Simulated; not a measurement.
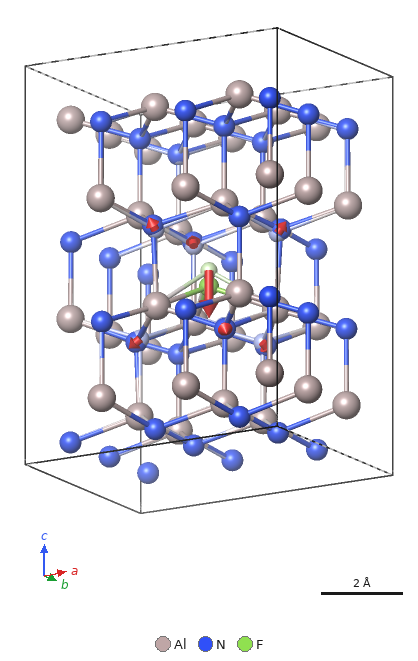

This is a relaxation of a defect cell of composition Al₃₆N₃₆F (coarse preliminary run). The starting structure is drawn faded, the final one solid; red arrows show the displacements, magnified 3 times.

A ball-and-stick model of the cell of the calculation (origin shifted), seen from a free direction.

Case: F interstitial, charge +0, atoms relaxed at the host's cell.

The calculation used DFT PBE, scalar-relativistic, plane waves, PAW. (plane-wave cutoff 420 eV; k-point mesh 1 × 1 × 1; occupations gaussian; smearing width 0.01 eV; collinear spin; atoms relaxed in a fixed cell; force threshold 0.025 eV/Å; at most 45 steps)

Atoms of which element are displaced furthest, and by how much?

Fluorine: up to 0.40 Å, against 0.13 Å for nitrogen.

What happened in the run?

The atom that moves furthest is the F atom (0.40 Å along −c). Largest moves by element: F 0.40 Å, N 0.13 Å, Al 0.05 Å. The cell stays as it was. Among the contacts that change: Al–F 2.090 → 1.876 Å, Al–N 1.915 → 2.017 Å, Al–N 1.902 → 1.843 Å, Al–N 1.902 → 1.957 Å. Bond angles that change, for instance: N–Al–F 59.9° → 73.2°, Al–F–Al 97.0° → 108.8°, N–Al–F 168.1° → 177.0°. The energy falls by 1.851 eV per cell of the calculation in 6 accepted moves (7 points after the start). The largest force component goes from 3.4 to 0.023 eV/Å. 1 step only repeated the SCF at the same geometry.

The PBE relaxation behind this (73 atoms in its input) needed 64 s (wall time) on 4 threads of AMD EPYC 7B13 (Zen 3), with a peak memory of 1.3 GiB. The command was `dft run input.yaml --threads 4 --pin off --max-ram 8192MiB --backend cpu --events-out ev --progress --plain --runs-dir out`. The machine was shared, and the program was a development build.
